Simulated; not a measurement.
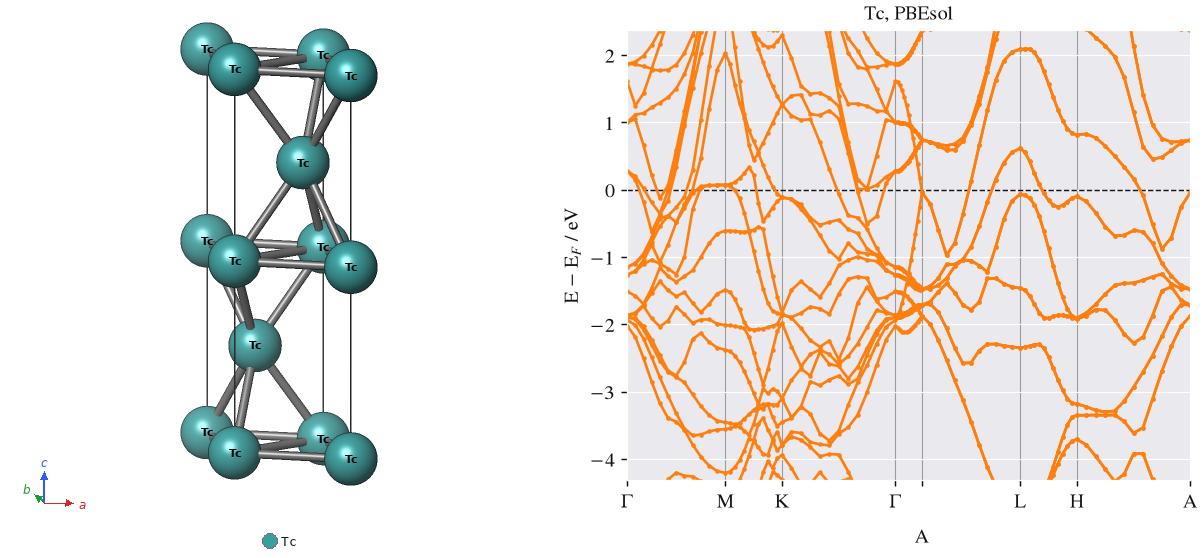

Band structure of Tc, space group P6_3/mmc (No. 194), 4 atoms in the cell (a = 2.739 Å, c = 8.770 Å (hexagonal axes)), beside the structure. Computed with an electronic-structure code: PBEsol, all-electron LAPW, no spin polarisation, no spin-orbit coupling, 11×11×3 k mesh, Fermi-Dirac smearing of 0.05 eV. Energies are counted from the Fermi level. The path runs straight from each named point to the next.

A metal: bands cross the Fermi level along this path. At H the nearest levels lie 0.10 eV below and 0.82 eV above the Fermi level.

The cell is at −5 GPa in this functional. Bands are joined in order of energy, so crossings between the computed points show as kinks or gaps.

The PBEsol band structure behind this needed 68 s of wall time on 2 threads of Intel Xeon at 2.5 GHz (Skylake/Cascade Lake). Shared host; development build.
